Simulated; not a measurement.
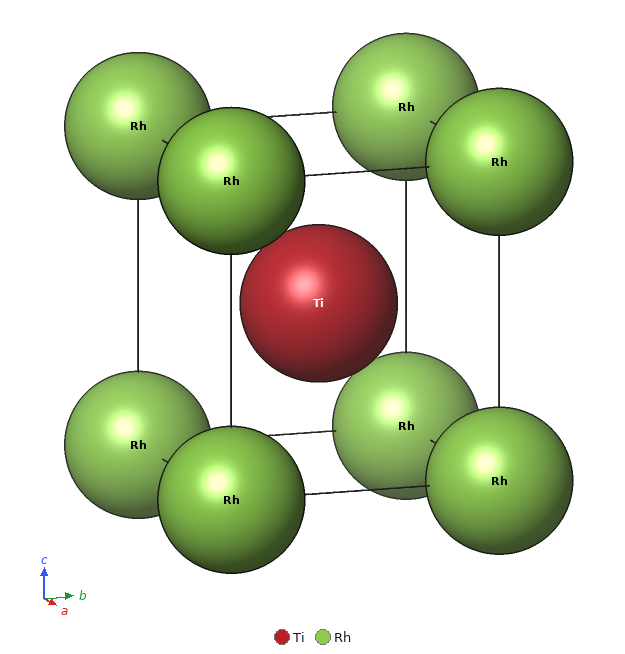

The image is a spheres-only drawing of a crystal, viewed slightly off an axis. One conventional unit cell is framed, with atoms on its boundary repeated. Cell: a = 2.97 Å, b = 2.97 Å, c = 3.41 Å, α = 90.00°, β = 90.00°, γ = 90.00°.

The cell started as a structure as deposited in the Crystallography Open Database. Earlier steps of the study may have refined or changed the cell and positions. It went into a calculation with the program.

Q: Notes on the structure:

A: The compound is TiRh. The lattice is primitive tetragonal and the space group P4/mmm (No. 123). The cell has 2 atoms, namely 1 Ti, 1 Rh. Ti is surrounded by eight Rh and four Ti (about 2.7 Å to Rh, 3.0 Å to Ti). Every Rh atom has eight Ti and four Rh (about 2.7 Å to Ti, 3.0 Å to Rh) as neighbours. Some metal-metal contacts may not be counted.

Electronic-structure method: unnamed code, DFT PBE, scalar-relativistic, plane waves, PAW. Parameters: a basis cut at 420 eV, a 14×14×12 k-point grid, Gaussian smearing of 0.1 eV, no spin polarisation.

Q: Metal or not?

A: No gap: in this calculation bands cross the Fermi level.

Q: Predict the Bader charges.

A: Ti +1.32 e; Rh -1.32 e.

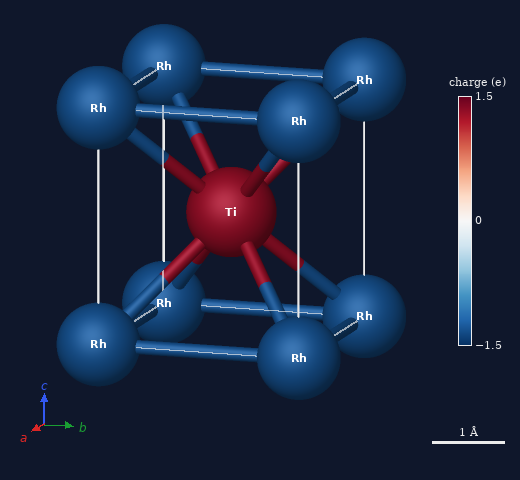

The atoms coloured by those charges. The run's cell of 2 atoms is drawn.

Q: Is the structure in equilibrium?

A: Yes. All forces vanish to within 0.01 eV/Å. The pressure is 0.0 GPa, close to zero.

A run of the PBE single point behind this (2 atoms in its input) took 28 s (wall time) on one thread of Arm Neoverse V2. Command: `dft run input.yaml --threads 1 --pin off --max-ram 2560MiB --backend cpu --events-out ev --progress --plain --runs-dir out`. The host was shared, and the program was a development build.
